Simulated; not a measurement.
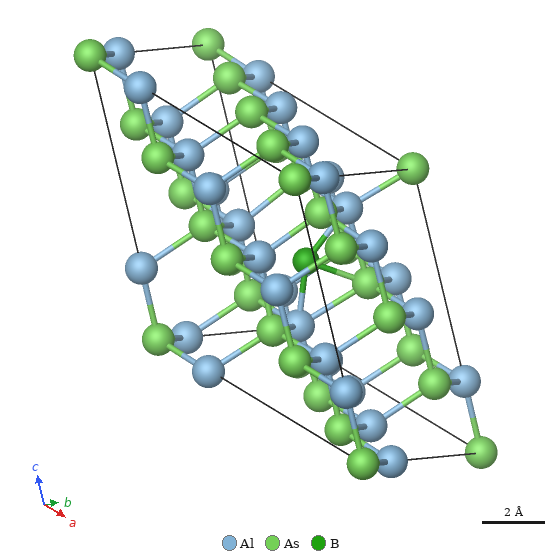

Drawn in the ball-and-stick manner and seen from a general direction. The supercell is outlined; an atom on or near a face, edge or corner is repeated at each equivalent position. The host is AlAs, in a cell of 32 sites, and the cell is neutral.

**Name the defect and give its surroundings.**

An interstitial boron atom. It is bonded to two Al and one As (about 2.2 Å to Al, 2.2 Å to As).

The numbers come from DFT PBE, scalar-relativistic, plane waves, PAW, using a basis cut at 420 eV, 2×2×2 k-mesh, Gaussian smearing of 0.01 eV, collinear spins.

**Is the defect magnetic?**

Yes, 1.0 μB in the cell.

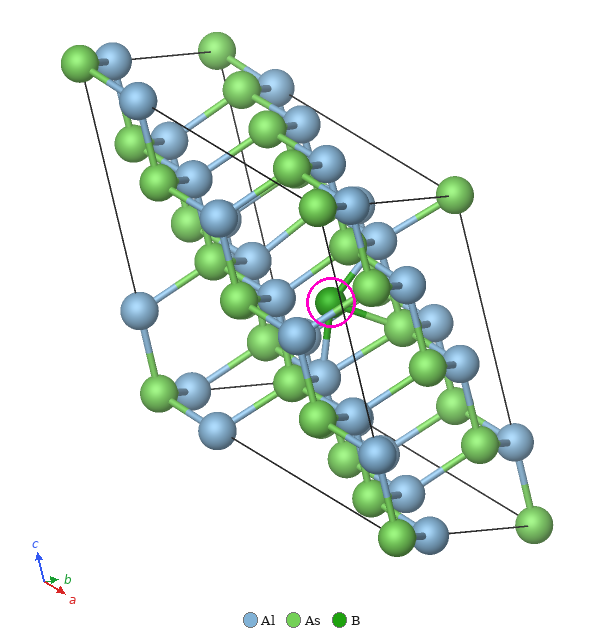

The same cell with a ring at the defect's site.

The atoms were relaxed in the host's cell with the program, DFT PBE, scalar-relativistic, plane waves, PAW.

Run time: the PBE relaxation behind this (33 atoms in its input) needed 16 min of wall time on 4 threads of Arm Neoverse V1, with a peak memory of 2.9 GiB. The machine was shared, and the program was a development build.
